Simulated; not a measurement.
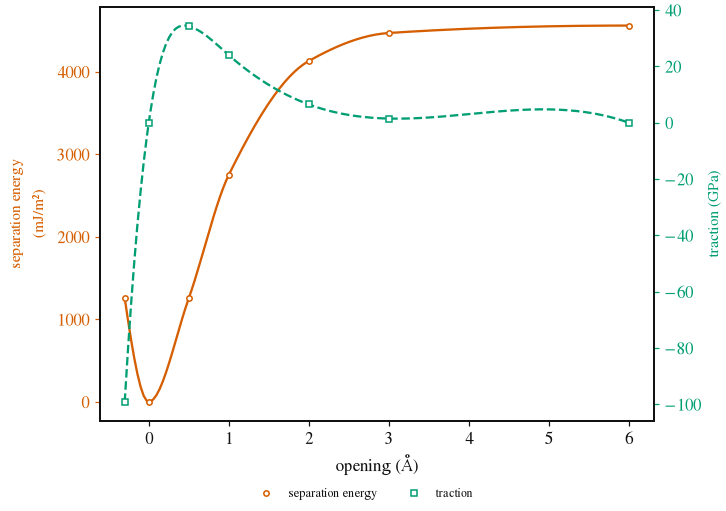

The plot gives the computed separation energy and traction against opening for Rh, space group Fm-3m (No. 225).

Starting cell:
```xyz
6
Lattice="1.9000 -1.9000 0.0000 1.9000 0.0000 -1.9000 7.5998 7.5998 7.5998" Properties=species:S:1:pos:R:3 pbc="T T T"
Rh    3.1665   -0.6334   -0.6334
Rh    6.9664    6.9664    6.9664
Rh    3.1665    1.2665    1.2665
Rh    6.9664    3.1665    3.1665
Rh    3.1665    3.1665    3.1665
Rh    6.9664    5.0664    5.0664
```

Method: rigid opening of a crystal across a plane by lengthening cell vector c along the normal, one cut a cell, unrelaxed, by plane-wave density functional theory with PAW datasets, free energies less that of the undisturbed cell; scalar-relativistic. Level: r2SCAN, no spin polarisation.

| setting | value |
| --- | --- |
| wave cutoff | 500 eV |
| k mesh | 25×25×5 |
| occupations | Gaussian |
| smearing width | 0.15 eV |
| k shift | (0, 0, 0) (mesh steps) |
| start | relaxed |
| height of the cut | 0 (fraction of cell vector c) |

Q: What work of separation does the curve reach?

A: The energy levels off at about 4560 mJ/m², the work of separating the two rigid halves, or 2280 mJ/m² for each new face on average.

Q: Does the undistorted structure sit at the bottom of the curve?

A: Yes: the energy rises on both sides of the starting structure, which is therefore a minimum along this path.

Q: How does the traction vary with opening?

A: It goes from −99 GPa at opening −0.3 Å to 0 GPa at 6.0 Å, not monotonically, with a high of 34 GPa at 0.5 Å.

Cost: 7 of the runs behind this (r2SCAN single point; inputs of 6 atoms) took 51 s to 2 min of wall time each (median 68 s), on 2 threads of AMD EPYC 7R43 (Zen 3). Launch command: `dft run input.yaml --threads 2 --pin off --max-ram 5120MiB --backend cpu --events-out ev --progress --plain --runs-dir out`. The hosts were shared, and the program was a development build.
